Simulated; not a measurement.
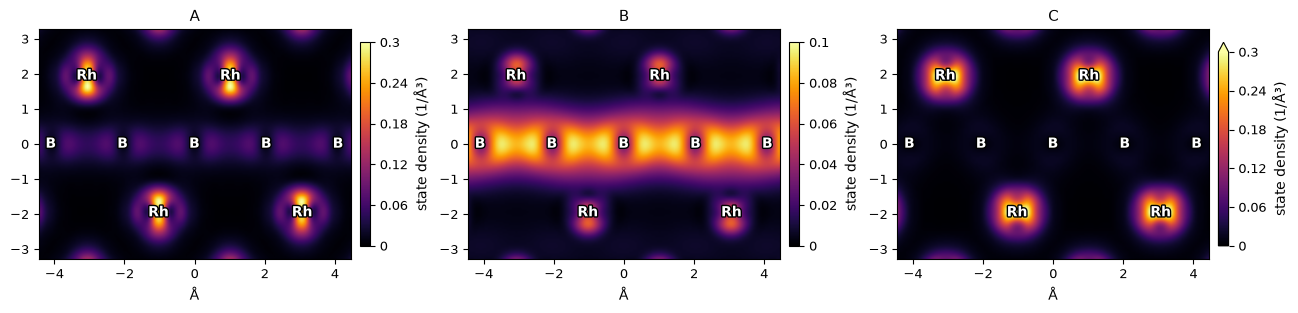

BRh: densities of the states in three energy windows, on the (110) plane of the conventional cell.

Space group P6_3/mmc; the calculation finds a residual pressure of about 3 GPa at this fixed cell. The cell comes from a database of computed structures, not from a measurement.

Method: DFT PBE, scalar-relativistic, plane waves, PAW.

Core electrons are frozen (PAW), so the fields are smoothed inside the atomic spheres.

```
B Rh
1.0
     3.37707    0.00000    0.00000
    -1.68854    2.92463    0.00000
     0.00000    0.00000    4.09568
B Rh
2 2
Direct
  0.00000 0.00000 0.00000
  0.00000 0.00000 0.50000
  0.66667 0.33333 0.75000
  0.33333 0.66667 0.25000
```

> Match the panels to the energy ranges (zero at the Fermi level): −12.6 to −8.4 eV, −1.2 to 0.0 eV and 0.0 to +1.2 eV.

Panel A: 0.0 to +1.2 eV, the empty states just over the Fermi level, mainly Rh 4d (60 %) and B 2p (35 %).
Panel B: −12.6 to −8.4 eV, the lower third of the occupied valence band, mainly B 2s (40 %), Rh 4d (20 %) and B 2p (20 %).
Panel C: −1.2 to 0.0 eV, the filled states just under the Fermi level, mainly Rh 4d (80 %) and B 2p (15 %).
The characters are Löwdin shares on a minimal set of atomic orbitals. At the bottom of an sp band the diffuse p orbitals of such a set take a share of s-like charge between the atoms, so the p share there is overstated.

Of two timed runs behind this (inputs of 4 atoms), the shorter took 8.2 s of wall time and the longer 51 s, on one thread of Arm Neoverse N1. Launch command: `dft run input.yaml --threads 1 --pin off --max-ram 2560MiB --backend cpu --events-out ev --progress --plain --runs-dir out`. The hosts were shared with other jobs. The program was a development build.
